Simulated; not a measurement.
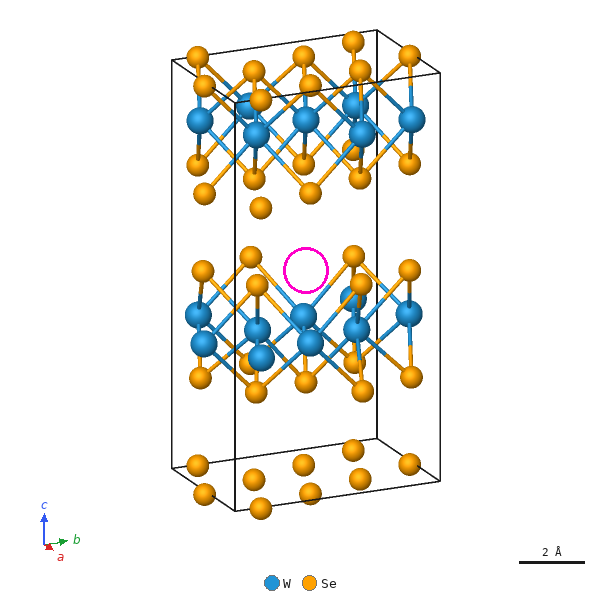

The crystal in a ball-and-stick representation, seen slightly off an axis. The lines enclose the supercell; boundary atoms appear with their images. The host is WSe2, in a cell of 42 sites, and the cell carries a charge of +2. A ring marks the defect's site.

**How does this supercell depart from the perfect host?**

A selenium vacancy. Around the empty site lie three W at about 2.5 Å.

The atoms were relaxed in the host's cell with DFT PBE+D3(BJ), scalar-relativistic, plane waves, PAW.

Cost: the PBE+D3(BJ) relaxation behind this took 62 s of wall time on 4 threads of Intel Xeon 6975P-C (Granite Rapids). Shared machine; development build.
